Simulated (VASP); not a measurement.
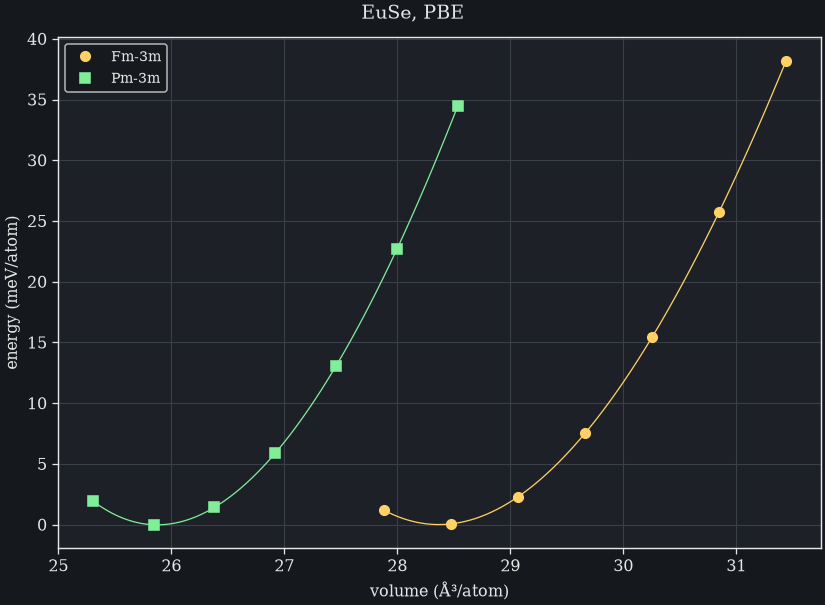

The plot gives the computed energy against volume, with one curve for each structure, for EuSe. Each energy curve has its own zero, so the curves don't rank the structures.

How it was computed, with VASP 6.6.1: plane-wave DFT, collinear spins; energies at scaled volumes of the given cell, shape and fractions fixed, counted from the fit's minimum, third-order Birch-Murnaghan fit. Level: PBE, collinear spin.

- occupations: Fermi–Dirac
- smearing width: 0.05 eV
- potentials: VASP PAW PBE potentials, recommended
- wave cutoff: 520 eV

Settings that differ: Fm-3m: k mesh 8×8×8; Pm-3m: k mesh 7×7×7.

Order the curves by fitted equilibrium volume, smallest first.

Answer. Pm-3m 25.875, Fm-3m 28.367 Å³/atom.

Order the curves by fitted bulk modulus, smallest first.

Answer. Fm-3m 44.2, Pm-3m 48.2 GPa.

The computed values:

Fm-3m:
| volume (Å³/atom) | energy (meV/atom) |
| --- | --- |
| 27.88 | 1.18 |
| 28.48 | 0.06 |
| 29.07 | 2.29 |
| 29.66 | 7.53 |
| 30.25 | 15.44 |
| 30.85 | 25.76 |
| 31.44 | 38.21 |

Pm-3m:
| volume (Å³/atom) | energy (meV/atom) |
| --- | --- |
| 25.30 | 1.97 |
| 25.84 | −0.01 |
| 26.38 | 1.45 |
| 26.92 | 5.90 |
| 27.46 | 13.08 |
| 28.00 | 22.67 |
| 28.54 | 34.46 |

Wall-clock times with 2 atoms in the input: PBE single point (2 runs), 35 to 94 s each; PBE equation of state (14 runs), 29 s to 13 min each. They ran on one MPI rank of Intel Xeon 6975P-C (Granite Rapids) or Intel Xeon Platinum 8559C (Emerald Rapids). Launch command: `mpirun -np 1 vasp_std > vasp.out`. Each time covers all that its run computed. The hosts were shared with other jobs.
